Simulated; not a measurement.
Si2N2O

```
Si N O
1.0
     8.96324    0.00000    0.00000
     0.00000   -5.54826    0.00000
     0.00000    0.00000   -4.89664
Si N O
8 8 4
Direct
  0.17697 0.84958 0.72445
  0.67697 0.34958 0.72445
  0.32303 0.65042 0.22445
  0.82303 0.15042 0.22445
  0.32303 0.34958 0.72445
  0.82303 0.84958 0.72445
  0.17697 0.15042 0.22445
  0.67697 0.65042 0.22445
  0.21929 0.87645 0.38021
  0.71929 0.37645 0.38021
  0.28071 0.62355 0.88021
  0.78071 0.12355 0.88021
  0.28071 0.37645 0.38021
  0.78071 0.87645 0.38021
  0.21929 0.12355 0.88021
  0.71929 0.62355 0.88021
  0.00000 0.79018 0.77468
  0.50000 0.29018 0.77468
  0.00000 0.20982 0.27468
  0.50000 0.70982 0.27468
```

Space group Cmc2₁.

The calculation used DFT PBE, scalar-relativistic, plane waves, PAW.

The density is the valence pseudo-density of a PAW calculation; it isn't the true density close to the nuclei.

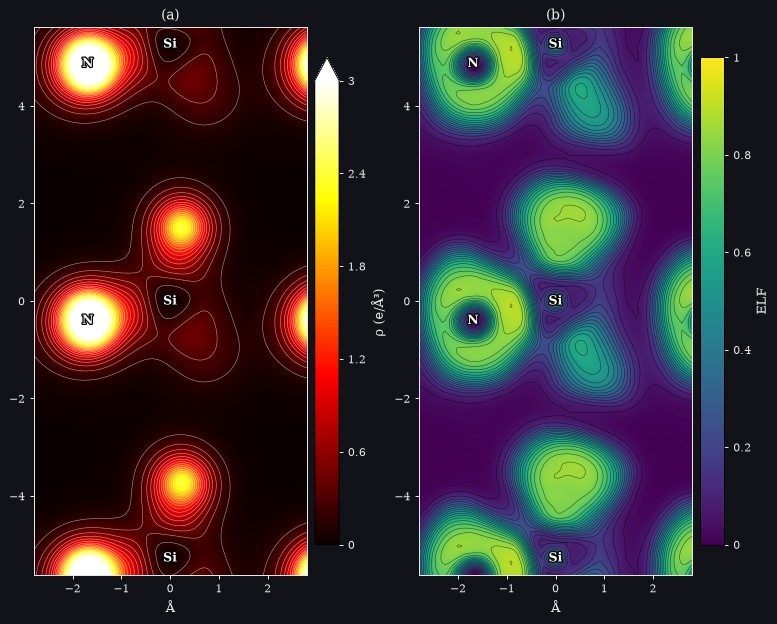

Figure 1. (a) valence charge density (pseudo); (b) electron localisation function on the (110) plane of the conventional cell.

### Interpret the plot.

The section cuts through Si and N sites. Atoms just off the plane (O, 0.6 Å away) can leave unmarked features too. Si–N (1.73 Å): ρ is about 1.1 e/Å³ halfway; the ELF peaks at about 0.90 between the atoms; a polar covalent bond. Between the atoms the lowest density in this plane is 0.005 e/Å³. The ELF also peaks beside N and O, away from the bonds: lone-pair regions.

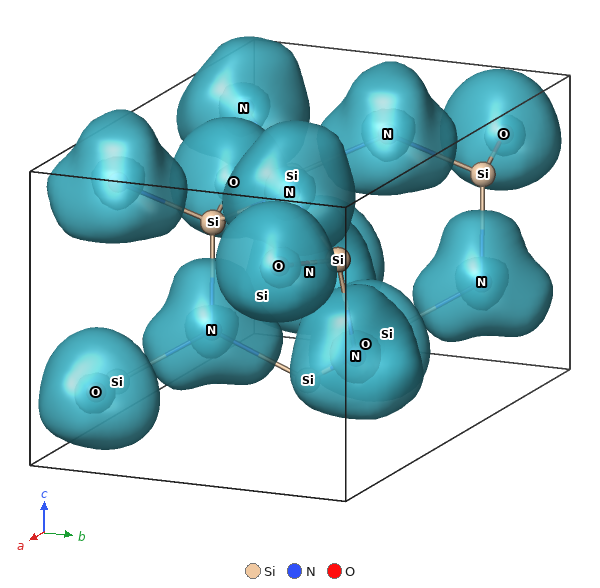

Figure 2. Isosurface of the electron localisation function at 0.65 (cyan), seen slightly off an axis. Core shells and regions of very low density are left out. Sticks mark near contacts.

### What do the ELF domains correspond to?

The surface consists of eight regions on N in which the atom's valence shell and bonds are merged and four regions on O in which the atom's valence shell and bonds are merged, counted in one cell of 20 atoms. Any copies at cell faces, edges or corners count once. Along the contacts the grid gives the following. Si–O (1.64 Å): the ELF peaks at about 0.85 between the atoms: a polar covalent bond.

### Metal or insulator at this level of theory?

It is gapped, with a Kohn–Sham gap of 4.9 eV at the computed k-points, an upper bound to the gap of this method.

Run time: a run of the PBE cell relaxation behind this (10 atoms in its input) needed 54 s on 4 threads of AMD EPYC (Zen 3), with a peak memory of 0.56 GiB. Launch command: `dft run input.yaml --threads 4 --pin off --max-ram 12288MiB --backend cpu --events-out ev --progress --plain --runs-dir out`. The host was shared, so the time is rough. The program was a development build.
